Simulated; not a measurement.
# From Rh to Ir

System: Rh (1 atom in the cell).
Method of run A: DFT r2SCAN, scalar-relativistic, plane waves, PAW, no spin polarisation.
System of run B: Ir (Fm-3m, 1 atom in the cell).

On run A: The structure derives from a Materials Project entry. On run B: The structure was made by swapping elements on the sites of another compound; it need not be a known phase. It belongs to a series of runs on one base structure; here: Rh -> Ir on all its sites. Text and figures count atoms from 1; the logs count them from 0 in places.

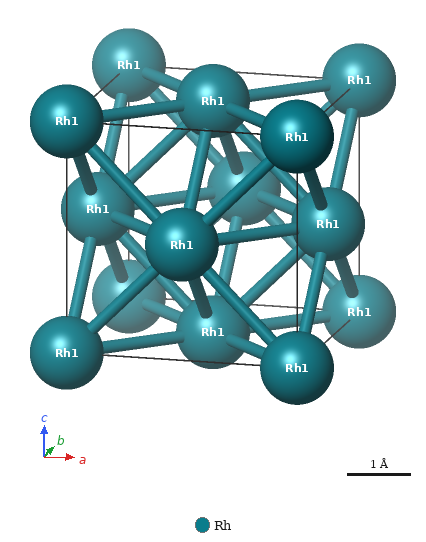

Fig. 1: The structure (ball-and-stick view of the cell 4 times as large as that of the calculation, set on its symmetry axes, seen slightly off an axis; atoms are numbered from 1 in the order of the input). An atom can appear more than once, as a periodic image. Near neighbours in the periodic cell (some may lie outside the picture): Rh has 12 Rh at 2.69 Å.

### Input, run A
```yaml
crystal:
  lattice:
    - [0.0, 1.9029860865, 1.9029860865]
    - [1.9029860865, 0.0, 1.9029860865]
    - [1.9029860865, 1.9029860865, 0.0]
  atoms:
    - { symbol: Rh, position: [0.0, 0.0, 0.0] }
basis:
  ecutwfc: 500
kpoints:
  mp_grid: { grid: [8, 8, 8] }
hamiltonian:
  xc: r2scan
scf:
  occupations: { method: gaussian, width: 0.1 }
output:
  forces: true
  stress: true
  eigenvalues: true
```

Launched with:
```bash
dft run input.yaml --threads 1 --pin off --max-ram 2560MiB --backend cpu --events-out ev --progress --plain --runs-dir out
```

Hardware: 1 thread of Arm Neoverse V1, 24 GiB of memory available, shared host.

### Output, shortened to warnings, some set-up lines, iterations and results (run A)
```
Basis set: ecut = 500 eV, 339 PW (Γ), exchange–correlation on 80×80×80 points (64 copies of the dense FFT grid, shifted against one another)
Symmetry: 48 space group operations
k-points: 29 of 512
Initial density: superposition of atomic densities (neutral atoms: chi_scale 0, normalization atom), corrected by the library's trained network
[...]
SCF iter   1: F=—  HF=-6415.237646 eV  |F-HF|=—  |Δ(HF+E_count)|=         —  Δρ=1.37e-2  dr2=7.01e-3  dr2_τ=1.08e-2  ethr=1.77e-3  ⟨swp⟩=5.2  Hψ=2113  notcnv=0
SCF iter   2: F=—  HF=-6415.249044 eV  |F-HF|=—  |Δ(HF+E_count)|=   1.14e-2  Δρ=7.61e-3  dr2=1.73e-3  dr2_τ=3.35e-4  ethr=4.12e-5  ⟨swp⟩=2.3  Hψ=827  notcnv=0  defer=10
SCF iter   3: F=—  HF=-6415.249625 eV  |F-HF|=—  |Δ(HF+E_count)|=   5.80e-4  Δρ=1.64e-3  dr2=3.05e-4  dr2_τ=5.36e-5  ethr=1.02e-5  ⟨swp⟩=2.4  Hψ=604  notcnv=0  defer=10
SCF iter   4: F=—  HF=-6415.249538 eV  |F-HF|=—  |Δ(HF+E_count)|=   8.65e-5  Δρ=3.09e-4  dr2=8.35e-6  dr2_τ=1.41e-6  ethr=1.79e-6  ⟨swp⟩=2.5  Hψ=559  notcnv=0  defer=10
SCF iter   5: F=—  HF=-6415.249541 eV  |F-HF|=—  |Δ(HF+E_count)|=   2.94e-6  Δρ=7.76e-5  dr2=1.83e-7  dr2_τ=1.82e-8  ethr=4.91e-8  ⟨swp⟩=2.3  Hψ=516  notcnv=0  defer=10
SCF iter   6: F=-6415.249541 eV  HF=-6415.249541 eV  |F-HF|=3.46e-9  |Δ(HF+E_count)|=   3.68e-7  Δρ=8.25e-6  dr2=3.65e-9  dr2_τ=3.93e-10  ethr=5.88e-10  ⟨swp⟩=5.6  Hψ=1810  …
SCF 1 converged in 6 iterations: F = -6415.249541 eV  dr2 = 3.65e-9
SCF converged after 6 iterations
Free energy (F): -6415.249541 eV
Harris-Foulkes:  -6415.249541 eV  (|F-HF|=3.46e-9)
Internal energy: -6415.241799 eV  (E = F + TS)
E sigma→0 (E₀):  -6415.245670 eV
Entropy (-TS):   -0.007742 eV (-7.742 meV/atom)
Fermi energy:    22.177390 eV
--- Per-component energies (eV) ---
  E_band       = -103.032377
  E_kinetic    = 573.287378
  E_local      = -1567.920427  (includes V_loc(G=0)·N_el)
  E_nonlocal   = 355.556158
  E_hartree    = 551.878797
  E_xc         = -216.783827
  E_vxc        = -314.070880  (∫ρ·V_xc dr)
  E_paw        = -3604.317876  (= ΣΔE_a)
  E_vpaw       = -274.884606  (= ΣTr[D̂ρ^β])
  E_aug_tail   = 0.000704  (compensation charges beyond the density's cutoff)
  E_vtau       = 21.239723  (kinetic-family band-sum trace: ∫τ·v_τ [+ j·A + Jᵃ·Aᵃ] dr)
  E_ewald      = -2506.572748
  E_core_change = -0.369959  (= ΣΔE_core)
  E_smearing   = -0.007742  (= −TS)
  E_closure    = -0.000000  (closes the sum)
  Σ components = -6415.249541   (vs F -6415.249541, Δ=0.00e0)
--- Forces (eV/Å), atoms counted from 1 ---
  atom   1  Rh    -0.00000000     0.00000000    -0.00000000
  max |Σ_I F_I| component: 1.40e-31 eV/Å
--- Stress (GPa, compression-positive) ---
       -0.589464      -0.000000       0.000000
        0.000000      -0.589464      -0.000000
        0.000000      -0.000000      -0.589464
  P = ⅓ Tr σ = -0.5895 GPa (-5.895 kbar)
```

For run B the input was changed thus:
```diff
-    - [0.0, 1.9029860865, 1.9029860865]
-    - [1.9029860865, 0.0, 1.9029860865]
-    - [1.9029860865, 1.9029860865, 0.0]
+    - [0.0, 1.8908645795, 1.8908645795]
+    - [1.8908645795, 0.0, 1.8908645795]
+    - [1.8908645795, 1.8908645795, 0.0]
-    - { symbol: Rh, position: [0.0, 0.0, 0.0] }
+    - { symbol: Ir, position: [0.0, 0.0, 0.0] }
```

Predict how the results change.

The total energies belong to different systems, so their difference says nothing on which is more stable or more accurate. The pressure goes from −0.59 to 22.65 GPa. The volume per atom goes from 13.78 to 13.52 Å³. The number of SCF iterations is the same. The plane waves at Γ go from 339 to 331.

### Output, shortened to warnings, some set-up lines, iterations and results (run B)
```
Basis set: ecut = 500 eV, 331 PW (Γ), exchange–correlation on 80×80×80 points (64 copies of the dense FFT grid, shifted against one another)
Symmetry: 48 space group operations
k-points: 29 of 512
Initial density: superposition of atomic densities (neutral atoms: chi_scale 0, normalization atom), corrected by the library's trained network
[...]
SCF iter   1: F=—  HF=-11948.574002 eV  |F-HF|=—  |Δ(HF+E_count)|=         —  Δρ=1.44e-2  dr2=1.09e-2  dr2_τ=4.94e-2  ethr=1.77e-3  ⟨swp⟩=5.1  Hψ=2175  notcnv=0
SCF iter   2: F=—  HF=-11948.605048 eV  |F-HF|=—  |Δ(HF+E_count)|=   3.10e-2  Δρ=7.03e-3  dr2=1.35e-3  dr2_τ=5.55e-4  ethr=6.44e-5  ⟨swp⟩=2.1  Hψ=853  notcnv=0  defer=12
SCF iter   3: F=—  HF=-11948.605776 eV  |F-HF|=—  |Δ(HF+E_count)|=   7.27e-4  Δρ=2.04e-3  dr2=1.11e-4  dr2_τ=3.54e-5  ethr=7.95e-6  ⟨swp⟩=1.2  Hψ=383  notcnv=0  defer=12
SCF iter   4: F=—  HF=-11948.605847 eV  |F-HF|=—  |Δ(HF+E_count)|=   7.18e-5  Δρ=1.43e-4  dr2=1.02e-6  dr2_τ=1.15e-7  ethr=6.54e-7  ⟨swp⟩=2.3  Hψ=484  notcnv=0  defer=12
SCF iter   5: F=—  HF=-11948.605845 eV  |F-HF|=—  |Δ(HF+E_count)|=   2.90e-6  Δρ=3.50e-5  dr2=9.53e-8  dr2_τ=1.60e-8  ethr=6.02e-9  ⟨swp⟩=2.1  Hψ=573  notcnv=0  defer=12
SCF iter   6: F=-11948.605845 eV  HF=-11948.605845 eV  |F-HF|=1.35e-9  |Δ(HF+E_count)|=   3.33e-8  Δρ=8.70e-6  dr2=7.29e-9  dr2_τ=6.48e-10  ethr=5.60e-10  ⟨swp⟩=3.7  Hψ=1394  …
SCF 1 converged in 6 iterations: F = -11948.605845 eV  dr2 = 7.29e-9
SCF converged after 6 iterations
Free energy (F): -11948.605845 eV
Harris-Foulkes:  -11948.605845 eV  (|F-HF|=1.35e-9)
Internal energy: -11948.599476 eV  (E = F + TS)
E sigma→0 (E₀):  -11948.602660 eV
Entropy (-TS):   -0.006369 eV (-6.369 meV/atom)
Fermi energy:    27.160687 eV
--- Per-component energies (eV) ---
  E_band       = -78.686300
  E_kinetic    = 626.122482
  E_local      = -1014.290358  (includes V_loc(G=0)·N_el)
  E_nonlocal   = 74.171010
  E_hartree    = 394.767002
  E_xc         = -256.411188
  E_vxc        = -334.917851  (∫ρ·V_xc dr)
  E_paw        = -9250.000217  (= ΣΔE_a)
  E_vpaw       = -240.055686  (= ΣTr[D̂ρ^β])
  E_aug_tail   = -0.000022  (compensation charges beyond the density's cutoff)
  E_vtau       = 20.752854  (kinetic-family band-sum trace: ∫τ·v_τ [+ j·A + Jᵃ·Aᵃ] dr)
  E_ewald      = -2522.641291
  E_core_change = -0.316894  (= ΣΔE_core)
  E_smearing   = -0.006369  (= −TS)
  E_closure    = 0.000000  (closes the sum)
  Σ components = -11948.605845   (vs F -11948.605845, Δ=0.00e0)
--- Forces (eV/Å), atoms counted from 1 ---
  atom   1  Ir    -0.00000000     0.00000000    -0.00000000
  max |Σ_I F_I| component: 2.26e-32 eV/Å
--- Stress (GPa, compression-positive) ---
       22.647815      -0.000000      -0.000000
       -0.000000      22.647815      -0.000000
        0.000000       0.000000      22.647815
  P = ⅓ Tr σ = 22.6478 GPa (226.478 kbar)
```

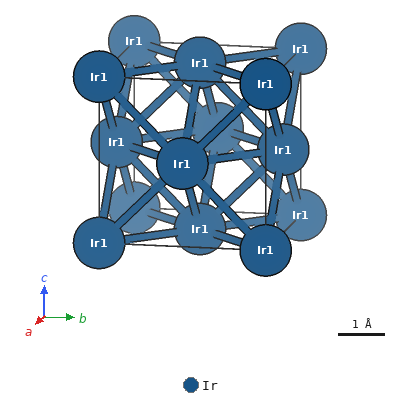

Fig. 2: The input structure of run B (ball-and-stick view of the cell 4 times as large as that of the calculation, set on its symmetry axes, seen slightly off an axis; atoms are numbered from 1 in the order of the input). An atom can appear more than once, as a periodic image.

### The two runs side by side

| quantity | run A | run B |
| --- | --- | --- |
| outcome | converged | converged |
| free energy per atom (eV) | −6415.2495 | −11948.6058 |
| energy per atom, smearing taken to zero (eV) | −6415.2457 | −11948.6027 |
| gap on the mesh (eV) | 0.00 | 0.00 |
| pressure (GPa) | −0.59 | 22.65 |
| volume per atom (Å³) | 13.78 | 13.52 |
| largest force (eV/Å) | 0.000 | 0.000 |
| SCF iterations | 6 | 6 |
| irreducible k-points | 29 | 29 |
| plane waves at Γ | 339 | 331 |
| wall time (shared host) | 1.3 s | 1.1 s |

For run B: Spin–orbit coupling is left out, which matters for Ir. The cell is under a pressure of 23 GPa at this level, so it is not at its volume of zero pressure.
